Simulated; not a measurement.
**Two runs on WSi$_{2}$**

System: WSi$_{2}$ (P6₂22, 9 atoms in the cell).
Method of the first run: Kohn-Sham DFT of a periodic cell, PBE0, built-in PAW, no spin polarisation.

The structure derives from a Materials Project entry. Text and figures count atoms from 1; the logs count them from 0 in places.

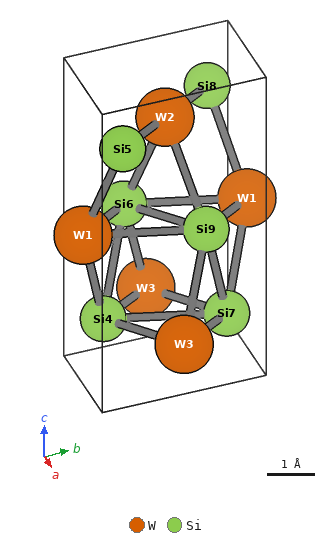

The input geometry (ball-and-stick view of the cell of the calculation, seen slightly off an axis; atoms are numbered from 1 in the order of the input). An atom can appear more than once, as a periodic image. Near neighbours in the periodic cell (some may lie outside the picture): W has 10 Si at 2.59 to 2.69 Å; Si has 5 Si at 2.57 to 2.69 Å and 5 W at 2.59 to 2.69 Å.

Input, the first run:
```yaml
crystal:
  lattice:
    - [4.6168523821, 0.0, 0.0]
    - [-2.3084261911, 3.9983114484, 0.0]
    - [0.0, 0.0, 6.653222]
  atoms:
    - { symbol: W, position: [0.5, 0.0, 0.5] }
    - { symbol: W, position: [0.5, 0.5, 0.8333333333] }
    - { symbol: W, position: [0.0, 0.5, 0.1666666667] }
    - { symbol: Si, position: [0.327252, 0.163626, 0.1666666667] }
    - { symbol: Si, position: [0.836374, 0.163626, 0.8333333333] }
    - { symbol: Si, position: [0.163626, 0.327252, 0.5] }
    - { symbol: Si, position: [0.672748, 0.836374, 0.1666666667] }
    - { symbol: Si, position: [0.163626, 0.836374, 0.8333333333] }
    - { symbol: Si, position: [0.836374, 0.672748, 0.5] }
hamiltonian:
  xc: pbe0
  pseudopotentials: { kind: paw }
kpoints:
  mp_grid: { grid: [6, 6, 4] }
scf:
  occupations: { method: fermi_dirac, width: 0.05 }
output:
  forces: true
  stress: true
  eigenvalues: true
```

Hardware: 1 × NVIDIA H100 80GB HBM3, 2 threads of AMD EPYC (Zen 3), 288 GiB of memory available, shared host.

Output, shortened to warnings, some set-up lines, iterations and results (the first run):
```
Warning: output.stress: scf.convergence.dr2_threshold = 1e-7 eV (the SCF's general default) is looser than the 9e-10 eV advised for a printed stress (1e-10 eV for each atom of the cell: 9). What an SCF threshold leaves in a stress goes as its square root, and in the free energy as the threshold itself, and one threshold admits the most on a small cell: of the crystals measured, under no hybrid …
Warning: output.stress: scf.exx.energy_threshold = 1e-6 eV is looser than the 9e-8 eV advised for a stress under a hybrid functional (1e-8 eV for each atom of the cell: 9). Every SCF of the exchange loop can meet its threshold on dr2 while the loop round them stops early: no threshold on dr2 bounds what that leaves in the stress. Set scf.exx.energy_threshold to 9e-8 eV or tighter. The threshold …
Basis set: ecut = 420 eV, 2405 PW (Γ), exchange–correlation on 64×64×90 points (8 copies of the dense FFT grid, shifted against one another)
Symmetry: 12 space group operations
k-points: 21 of 144 (time reversal used)
Initial density: superposition of atomic densities (neutral atoms: chi_scale 0, normalization atom), corrected by the library's trained network
[...]
SCF iter   1: F=—  HF=-34971.738602 eV  |F-HF|=—  |Δ(HF+E_count)|=         —  Δρ=6.72e-3  dr2=2.56e-2  ethr=1.77e-3  ⟨swp⟩=9.1  Hψ=3994  notcnv=0
SCF iter   2: F=—  HF=-34971.736044 eV  |F-HF|=—  |Δ(HF+E_count)|=   2.56e-3  Δρ=3.81e-3  dr2=8.89e-3  ethr=3.88e-5  ⟨swp⟩=6.2  Hψ=2025  notcnv=0  defer=20
SCF iter   3: F=—  HF=-34971.734909 eV  |F-HF|=—  |Δ(HF+E_count)|=   1.14e-3  Δρ=3.71e-4  dr2=1.51e-4  ethr=2.19e-7  ⟨swp⟩=4.6  Hψ=4278  notcnv=0  defer=1
SCF iter   4: F=—  HF=-34971.734881 eV  |F-HF|=—  |Δ(HF+E_count)|=   2.75e-5  Δρ=8.44e-5  dr2=1.02e-5  ethr=2.19e-7  ⟨swp⟩=3.3  Hψ=1873  notcnv=0
SCF iter   5: F=—  HF=-34971.734879 eV  |F-HF|=—  |Δ(HF+E_count)|=   2.63e-6  Δρ=1.74e-5  dr2=3.79e-7  ethr=1.54e-8  ⟨swp⟩=3.2  Hψ=1921  notcnv=0
[... 24 lines ...]
SCF iter  10: F=-34971.305355 eV  HF=-34971.305355 eV  |F-HF|=2.18e-11  |Δ(HF+E_count)|=  8.00e-10  Δρ=1.39e-7  dr2=3.54e-11  ethr=4.31e-12  ⟨swp⟩=5.6  Hψ=2122  notcnv=0  …
SCF 4 converged in 10 iterations: F = -34971.305355 eV  dr2 = 3.54e-11
SCF iter   1: F=—  HF=-34971.305355 eV  |F-HF|=—  |Δ(HF+E_count)|=         —  Δρ=7.26e-7  dr2=1.58e-10  ethr=1.56e-10  ⟨swp⟩=7.2  Hψ=2543  notcnv=0
SCF iter   2: F=-34971.305355 eV  HF=-34971.305355 eV  |F-HF|=0.00e0  |Δ(HF+E_count)|=  3.49e-10  Δρ=3.64e-7  dr2=4.22e-11  ethr=1.24e-12 (applied; sched 1.00e-12)  ⟨swp⟩=4.1 …
SCF 5 converged in 2 iterations: F = -34971.305355 eV  dr2 = 4.22e-11
  Residual-converged pass: ⟨swp⟩=3.0  Hψ=1953  notcnv=0  max |occ|·‖R‖ = 2.6e-7 eV (tolerance 2.7e-7 eV)  dr2=4.34e-11  dr2_onsite=1.85e-12  max |Δocc| = 1.3e-15
hybrid outer 4: dexx = +5.250e-10 eV, tail = 1.41e-10 eV, Δε = 2.26e-5 eV (about 2.03e-6 eV left of the loop's levels), ΔF = 3.51e-6 eV/Å (tail 1.59e-5)
hybrid SCF converged: 4 outer / 22 inner (+7 warm-up), last move |dexx| = 5.25e-10 eV, tail = 1.41e-10 eV
Stability not checked: this state was not tested for a lower state beside it, because the functional holds exact exchange (a hybrid, or Hartree-Fock), whose exchange loop this test does not read (fock_operator; see scf.lower_state_search)
Free energy (F): -34971.305355 eV
Frozen-core exchange: fock
Harris-Foulkes:  -34971.305355 eV  (|F-HF|=0.00e0)
Internal energy: -34971.305353 eV  (E = F + TS)
E sigma→0 (E₀):  -34971.305354 eV
Entropy (-TS):   -0.000002 eV (-0.000 meV/atom)
Fermi energy:    17.157907 eV
--- Per-component energies (eV) ---
  E_band       = -380.010468
  E_kinetic    = 1618.852382
  E_local      = -2841.271672  (includes V_loc(G=0)·N_el)
  E_nonlocal   = 149.712323
  E_hartree    = 1113.786899
  E_xc         = -883.797658
  E_vxc        = -785.220526  (∫ρ·V_xc dr)
  E_exx        = -184.418795  (= α·E_x^exact, valence–valence)
  E_paw        = -28836.965715  (= ΣΔE_a)
  E_vpaw       = -380.818881  (= ΣTr[D̂ρ^β])
  E_aug_tail   = -0.000146  (compensation charges beyond the density's cutoff)
  E_ewald      = -5098.042412
  E_core_change = -9.160560  (= ΣΔE_core)
  E_smearing   = -0.000002  (= −TS)
  E_closure    = 0.000000  (closes the sum)
  Σ components = -34971.305355   (vs F -34971.305355, Δ=0.00e0)
--- Forces (eV/Å), atoms counted from 1 ---
  atom   1  W      0.00000000     0.00000000    -0.00000000
  atom   2  W     -0.00000000     0.00000000     0.00000000
  atom   3  W     -0.00000000     0.00000000    -0.00000000
  atom   4  Si    -0.02024651    -0.01168933     0.00000000
  atom   5  Si     0.02024651    -0.01168933     0.00000000
  atom   6  Si     0.00000000    -0.02337866    -0.00000000
  atom   7  Si     0.02024651     0.01168933    -0.00000000
  atom   8  Si    -0.02024651     0.01168933    -0.00000000
  atom   9  Si    -0.00000000     0.02337866     0.00000000
  max |Σ_I F_I| component: 7.98e-17 eV/Å
--- Stress (GPa, compression-positive) ---
       -6.370181       0.000000      -0.000000
        0.000000      -6.370181      -0.000000
        0.000000      -0.000000      -6.844368
  P = ⅓ Tr σ = -6.5282 GPa (-65.282 kbar)
```

For the second run the input was changed thus:
```diff
-  xc: pbe0
+  xc: hse06
```

How does the second run compare with the first run?

The total energies belong to different methods, so their difference says nothing on which is more stable or more accurate. The gap on the mesh goes from 1.03 to 0.43 eV. The pressure goes from −6.53 to −6.18 GPa. The functional changes from PBE0 to HSE06. The SCF takes 21 iterations against 29.

Output, shortened to warnings, some set-up lines, iterations and results (the second run):
```
Warning: output.stress: scf.convergence.dr2_threshold = 1e-7 eV (the SCF's general default) is looser than the 9e-10 eV advised for a printed stress (1e-10 eV for each atom of the cell: 9). What an SCF threshold leaves in a stress goes as its square root, and in the free energy as the threshold itself, and one threshold admits the most on a small cell: of the crystals measured, under no hybrid …
Warning: output.stress: scf.exx.energy_threshold = 1e-6 eV is looser than the 9e-8 eV advised for a stress under a hybrid functional (1e-8 eV for each atom of the cell: 9). Every SCF of the exchange loop can meet its threshold on dr2 while the loop round them stops early: no threshold on dr2 bounds what that leaves in the stress. Set scf.exx.energy_threshold to 9e-8 eV or tighter. The threshold …
Basis set: ecut = 420 eV, 2405 PW (Γ), exchange–correlation on 64×64×90 points (8 copies of the dense FFT grid, shifted against one another)
Symmetry: 12 space group operations
k-points: 21 of 144 (time reversal used)
Initial density: superposition of atomic densities (neutral atoms: chi_scale 0, normalization atom), corrected by the library's trained network
[...]
SCF iter   1: F=—  HF=-34971.736737 eV  |F-HF|=—  |Δ(HF+E_count)|=         —  Δρ=6.72e-3  dr2=2.57e-2  ethr=1.77e-3  ⟨swp⟩=9.1  Hψ=3994  notcnv=0
SCF iter   2: F=—  HF=-34971.734196 eV  |F-HF|=—  |Δ(HF+E_count)|=   2.54e-3  Δρ=3.81e-3  dr2=8.94e-3  ethr=3.89e-5  ⟨swp⟩=6.2  Hψ=2026  notcnv=0  defer=19
SCF iter   3: F=—  HF=-34971.733050 eV  |F-HF|=—  |Δ(HF+E_count)|=   1.15e-3  Δρ=3.68e-4  dr2=1.42e-4  ethr=2.12e-7  ⟨swp⟩=4.7  Hψ=4304  notcnv=0  defer=1
SCF iter   4: F=—  HF=-34971.733024 eV  |F-HF|=—  |Δ(HF+E_count)|=   2.64e-5  Δρ=8.04e-5  dr2=8.86e-6  ethr=2.12e-7  ⟨swp⟩=3.3  Hψ=1856  notcnv=0
SCF iter   5: F=—  HF=-34971.733021 eV  |F-HF|=—  |Δ(HF+E_count)|=   2.30e-6  Δρ=1.60e-5  dr2=3.03e-7  ethr=1.34e-8  ⟨swp⟩=3.3  Hψ=2032  notcnv=0
[... 14 lines ...]
SCF iter   5: F=—  HF=-34977.637851 eV  |F-HF|=—  |Δ(HF+E_count)|=   2.85e-7  Δρ=3.73e-6  dr2=1.23e-8  ethr=1.94e-11  ⟨swp⟩=5.7  Hψ=3041  notcnv=0
SCF iter   6: F=—  HF=-34977.637851 eV  |F-HF|=—  |Δ(HF+E_count)|=   2.86e-9  Δρ=3.90e-7  dr2=5.74e-9  ethr=1.36e-11  ⟨swp⟩=3.0  Hψ=1793  notcnv=0
SCF iter   7: F=—  HF=-34977.637851 eV  |F-HF|=—  |Δ(HF+E_count)|=   2.75e-8  Δρ=1.01e-6  dr2=1.20e-9  ethr=1.67e-12 (applied; sched 1.00e-12)  ⟨swp⟩=4.9  Hψ=2509  notcnv=0
SCF iter   8: F=-34977.637851 eV  HF=-34977.637851 eV  |F-HF|=2.91e-11  |Δ(HF+E_count)|=   2.68e-9  Δρ=3.72e-7  dr2=7.74e-11  ethr=1.34e-12 (applied; sched 1.00e-12)  …
SCF 3 converged in 8 iterations: F = -34977.637851 eV  dr2 = 7.74e-11
  Residual-converged pass: ⟨swp⟩=3.0  Hψ=1826  notcnv=0  max |occ|·‖R‖ = 2.6e-7 eV (tolerance 2.7e-7 eV)  dr2=7.79e-11  dr2_onsite=4.48e-12  max |Δocc| = 5.4e-13
hybrid outer 2: dexx = +5.415e-6 eV, tail = 2.46e-8 eV, Δε = 2.05e-3 eV (about 4.74e-5 eV left of the loop's levels), ΔF = 1.03e-4 eV/Å (tail 2.97e-5)
hybrid SCF converged: 2 outer / 14 inner (+7 warm-up), last move |dexx| = 5.42e-6 eV, tail = 2.46e-8 eV
Stability not checked: this state was not tested for a lower state beside it, because the functional holds exact exchange (a hybrid, or Hartree-Fock), whose exchange loop this test does not read (fock_operator; see scf.lower_state_search)
Free energy (F): -34977.637852 eV
Frozen-core exchange: fock
Harris-Foulkes:  -34977.637852 eV  (|F-HF|=2.91e-11)
Internal energy: -34977.637543 eV  (E = F + TS)
E sigma→0 (E₀):  -34977.637697 eV
Entropy (-TS):   -0.000309 eV (-0.034 meV/atom)
Fermi energy:    17.151481 eV
--- Per-component energies (eV) ---
  E_band       = -353.835183
  E_kinetic    = 1619.142421
  E_local      = -2842.857748  (includes V_loc(G=0)·N_el)
  E_nonlocal   = 150.316394
  E_hartree    = 1114.671764
  E_xc         = -916.953281
  E_vxc        = -810.787859  (∫ρ·V_xc dr)
  E_exx        = -157.503398  (= α·E_x^exact, valence–valence)
  E_paw        = -28837.287925  (= ΣΔE_a)
  E_vpaw       = -383.984475  (= ΣTr[D̂ρ^β])
  E_aug_tail   = -0.000146  (compensation charges beyond the density's cutoff)
  E_ewald      = -5098.042412
  E_core_change = -9.123213  (= ΣΔE_core)
  E_smearing   = -0.000309  (= −TS)
  E_closure    = 0.000000  (closes the sum)
  Σ components = -34977.637852   (vs F -34977.637852, Δ=7.28e-12)
--- Forces (eV/Å), atoms counted from 1 ---
  atom   1  W      0.00000000     0.00000000    -0.00000000
  atom   2  W     -0.00000000    -0.00000000     0.00000000
  atom   3  W     -0.00000000     0.00000000    -0.00000000
  atom   4  Si    -0.01067138    -0.00616113     0.00000000
  atom   5  Si     0.01067138    -0.00616113     0.00000000
  atom   6  Si     0.00000000    -0.01232225    -0.00000000
  atom   7  Si     0.01067138     0.00616113    -0.00000000
  atom   8  Si    -0.01067138     0.00616113    -0.00000000
  atom   9  Si    -0.00000000     0.01232225     0.00000000
  max |Σ_I F_I| component: 1.68e-16 eV/Å
--- Stress (GPa, compression-positive) ---
       -5.965533      -0.000000      -0.000000
       -0.000000      -5.965533      -0.000000
       -0.000000      -0.000000      -6.620527
  P = ⅓ Tr σ = -6.1839 GPa (-61.839 kbar)
```

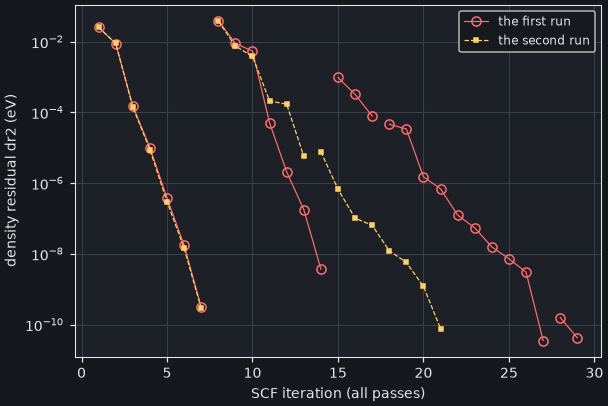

Convergence of the two runs: density residual dr2 against the SCF iteration. A break in a curve parts two SCF passes. The first run takes 29 iterations in all, and the second run takes 21.

The two runs side by side:

```tsv
quantity	the first run	the second run
outcome	converged	converged
free energy per atom (eV)	−3885.7006	−3886.4042
gap on the mesh (eV)	1.03	0.43
pressure (GPa)	−6.53	−6.18
largest force (eV/Å)	0.023	0.012
SCF iterations	29	21
irreducible k-points	21	21
plane waves at Γ	2405	2405
wall time (shared host)	55 s	45 s
```

For both runs: Warnings: the exchange loop's threshold is looser than advised for the stress; the SCF threshold is looser than advised for the printed stress. Spin–orbit coupling is left out, which matters for W. For the first run: The cell is under a tension of 6.5 GPa at this level, so it is not at its volume of zero pressure. For the second run: The cell is under a tension of 6.2 GPa at this level, so it is not at its volume of zero pressure.
